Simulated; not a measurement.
System: ZrS, space group Fm-3m (No. 225).

Starting cell:
```xyz
4
Lattice="2.6143 2.6143 0.0000 -2.6143 2.6143 0.0000 0.0000 0.0000 5.2285" Properties=species:S:1:pos:R:3 pbc="T T T"
Zr    0.0000    0.0000    0.0000
Zr    0.0000    2.6143    2.6143
S     0.0000    2.6143    0.0000
S     0.0000    0.0000    2.6143
```

One of the inputs:
```
crystal:
  lattice:
    - [2.6142601, 2.6142601, 0.0]
    - [-2.6142601, 2.6142601, 0.0]
    - [0.0, 0.0, 5.2285201999]
  atoms:
    - { symbol: Zr, position: [0.0, 0.0, 0.0] }
    - { symbol: Zr, position: [0.5, 0.5, 0.5] }
    - { symbol: S, position: [0.5, 0.5, 0.0] }
    - { symbol: S, position: [0.0, 0.0, 0.5] }
basis:
  ecutwfc: 420
kpoints:
  mp_grid: { grid: [12, 12, 8] }
hamiltonian:
  xc: pbe
scf:
  occupations: { method: gaussian, width: 0.1 }
output:
  forces: true
  stress: true
  eigenvalues: true
```

Run as:
```bash
dft run input.yaml --threads 1 --pin off --max-ram 1331MiB --backend cpu --events-out ev --progress --plain --runs-dir out
```

Computed with an electronic-structure code: energy, stress and cell of a relaxed crystal along a series of strains, atoms and what the cell freedom names relaxed within the symmetry; stress is positive in compression; plane waves with PAW datasets, Γ-centred k mesh; energies extrapolated to zero smearing. Level: PBE, no spin polarisation.

- wave cutoff: 420 eV
- k mesh: 12×12×8
- occupations: Gaussian
- smearing width: 0.1 eV
- strain kind: stretch along c with a and b held
- cell freedom: cell held, only c stretched

Predict the energy change and stress zz against strain. The strain takes the values −3, −2, −1, 0, 1, 2, 3 %.

The energy rises on both sides of the starting structure, which is therefore the lowest of these points. The energy change is 16.58 meV/atom at strain −3 % and 13.74 meV/atom at 3 %; the lowest computed point is at strain 0 % (0.00 meV/atom), in a single well. The stress zz falls from 11.16 GPa at strain −3 % to −7.55 GPa at 3 %, and changes sign near 0 %. The solid is metallic at every point.

| strain (%) | energy change (meV/atom) | stress zz (GPa) |
| --- | --- | --- |
| −3 | 16.58 | 11.16 |
| −2 | 6.62 | 6.74 |
| −1 | 1.30 | 2.87 |
| 0 | 0.00 | −0.37 |
| 1 | 1.93 | −3.05 |
| 2 | 6.57 | −5.41 |
| 3 | 13.74 | −7.55 |

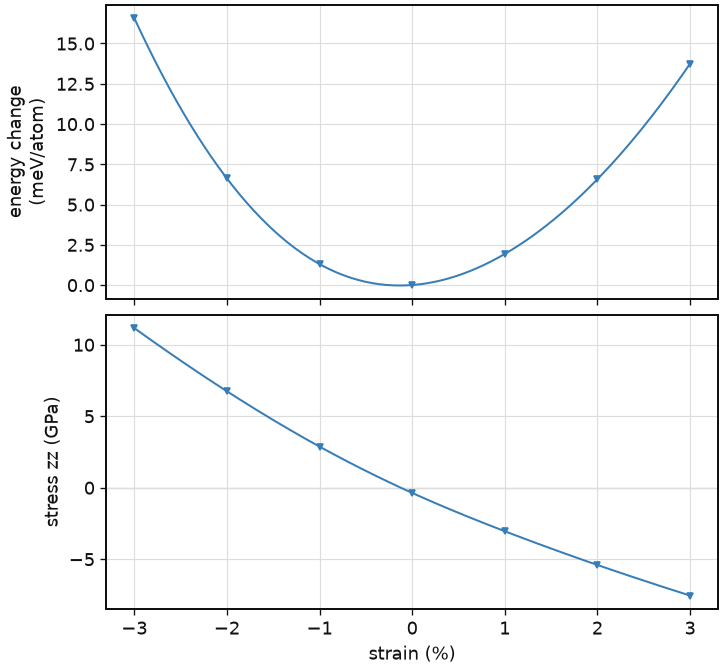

Caveats: given cell holds a small stress on this mesh.

Cost: 7 timed runs behind this (PBE single point; inputs of 4 atoms) took 14 to 17 s of wall time each (median 16 s), on one thread (processor not recorded). The program was a development build.
